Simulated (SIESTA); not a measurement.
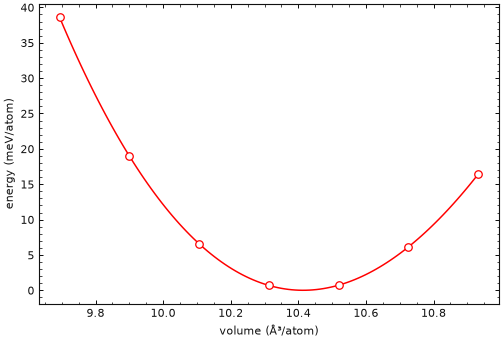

The picture above shows the energy against volume.

Method: DFT in numerical atomic orbitals with pseudopotentials, no spin polarisation; energies at scaled volumes of the given cell, shape and fractions fixed, counted from the fit's minimum, third-order Birch-Murnaghan fit (SIESTA 5.4.2). Level: PBE with D3(BJ).

**For which of these solids was it computed?**
A. GaSb, F-43m (No. 216)
B. SiC, P6_3mc (No. 186)
C. Ta, Im-3m (No. 229)

B, SiC: energy from 0.70 meV/atom to 38.59 meV/atom, V0 10.41 Å³/atom, B0 221 GPa. The others give: Ta, energy from 0.56 meV/atom to 59.59 meV/atom, V0 17.77 Å³/atom, B0 220 GPa; GaSb, energy from 0.46 meV/atom to 23.15 meV/atom, V0 28.84 Å³/atom, B0 48.5 GPa.

For GaSb, limits of the calculation: mulliken charges mean little with such far-reaching orbitals.

For SiC, limits of the calculation: the atomic fractions, and in a volume scan the shape, are frozen while scaling, which makes layered, chain and framework solids too stiff.

For Ta, limits of the calculation: short basis over semicore shells.

Time and hardware: 3 timed runs behind this (PBE+D3(BJ) equation of state) took 4.2 to 14 min of wall time each, on one thread of various AMD EPYC and Intel Xeon processors. The hosts were shared with other jobs, which can slow a run.
